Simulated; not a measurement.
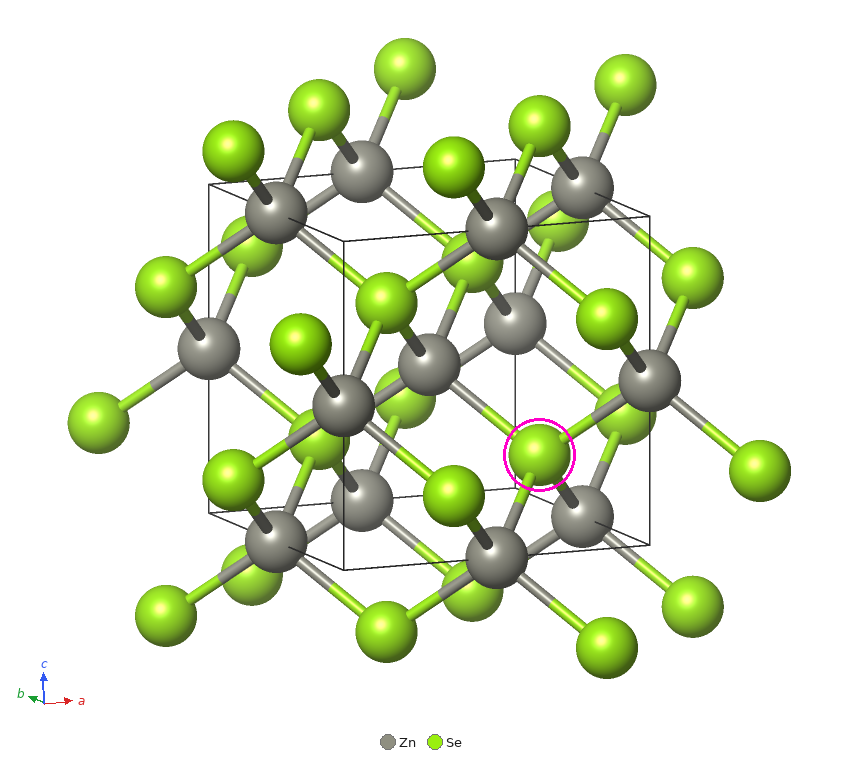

We look at a ball-and-stick model of the crystal slightly off an axis. The wireframe shows the drawn cell (a repeat of the simulation cell). The bonded neighbours beyond the faces are included.

Sticks mark Se–Zn up to 3.13 Å (cut-off distances).

The composition is ZnSe.

Q: What does the coordination shell of Zn look like?

A: Each Zn has four Se in a tetrahedral arrangement.

Q: What element is marked by the ring, and how is it coordinated?

A: It is a selenium atom, bonded to four Zn in a tetrahedral arrangement.

Q: How do the bonded atoms link up through the crystal?

A: The bonds build a three-dimensional framework.

Provenance: a structure as deposited in the Crystallography Open Database. It is drawn as it came out of a relaxation with DFT PBE, scalar-relativistic, plane waves, PAW.

Timing: the PBE cell relaxation behind this (2 atoms in its input) needed 6.4 min of wall time on one thread of Intel Xeon Platinum 8259CL (Skylake/Cascade Lake), with a peak memory of 0.68 GiB. The host was shared, and the program was a development build.
